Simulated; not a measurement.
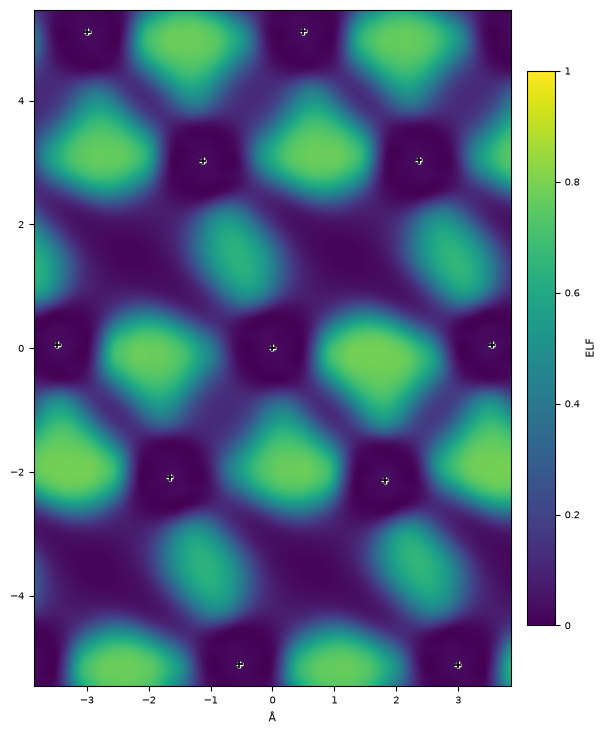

The ELF on a plane through atoms (crosses mark nuclei in the plane).

These are results of DFT PBEsol, scalar-relativistic, plane waves, PAW, not measurements.

Candidates:
A. ZnS, a = 9.28 Å, b = 9.28 Å, c = 9.28 Å, α = 109.47°, β = 109.47°, γ = 109.47°. Space group F-43m; a cell that goes back to a database of computed crystals (as listed there, or changed since), not necessarily the ambient phase.
B. Zr$_{7}$NbO$_{16}$ (cell with a defect), a = 6.73 Å, b = 7.31 Å, c = 7.31 Å, α = 90.92°, β = 116.26°, γ = 116.26°. Spin-polarised.
C. Al$_{16}$O$_{23}$ (cell charge +1, with a compensating background) (cell with a defect), a = 7.01 Å, b = 7.01 Å, c = 7.01 Å, α = 85.77°, β = 85.77°, γ = 85.77°. Spin-polarised.

Which candidate gave the map?

Answer. Candidate C: Al$_{16}$O$_{23}$ on the (101̄) plane of the calculation cell, which holds Al.

Timing: 3 timed runs behind this (inputs of 24 to 39 atoms) needed 3.9 to 28 s of wall time each, on 8 threads of Intel Xeon Platinum 8581C (Emerald Rapids). The hosts were shared, so the times are rough. The program was a development build.
